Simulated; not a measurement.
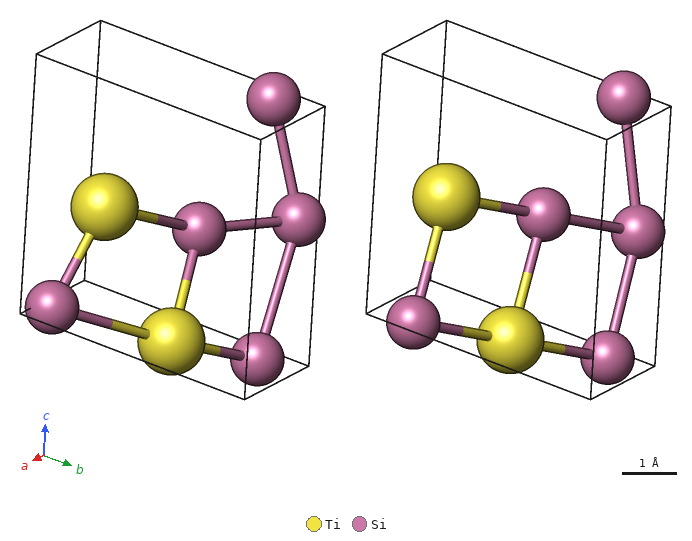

Two geometries of a crystal of TiSi2 (set up in P1), drawn at one scale. One is the start of a relaxation, the other its converged end. The picture is a ball-and-stick view of the cell of the calculation, reduced to other axes, seen slightly off an axis. Lengths and directions refer to the drawn axes.

Theory: DFT PBEsol, scalar-relativistic, plane waves, PAW. Set-up: plane-wave cutoff 420 eV; k-point mesh 10 × 10 × 10; occupations gaussian; smearing width 0.15 eV; no spin polarisation; cell and atoms relaxed; force threshold 0.01 eV/Å; at most 80 steps.

### Which geometry has the lower energy?

The right one is the relaxed one. Case: all atoms moved at random, sigma 0.15 Å for each component; relaxed back. The energy falls by 409 meV per atom in 5 accepted moves (6 points after the start). Largest force component: 4.7 eV/Å at the start, 0.0008 eV/Å at the end. The pressure goes from 12.34 to −0.01 GPa. At 1 point the geometry stayed and the basis and grid were re-selected for the new cell (energy shift of less than 0.05 meV per atom at most each time). A Si atom moves most: 0.40 Å along [1 3 −1]. Largest moves by element: Si 0.40 Å, Ti 0.21 Å. The cell doesn't change. Near-neighbour distances that change, for instance: Si–Ti 2.210 → 2.732 Å, Si–Ti 3.049 → 2.535 Å, Si–Si 2.788 → 3.180 Å, Si–Si 3.129 → 2.768 Å. The space group (tolerance 0.01 Å) goes from P1 (No. 1) to Fddd (No. 70). The run took 3.2 min on 2 threads of Intel(R) Xeon(R) 6975P-C (Granite Rapids), with other jobs on the host, peak memory 1.2 GiB.
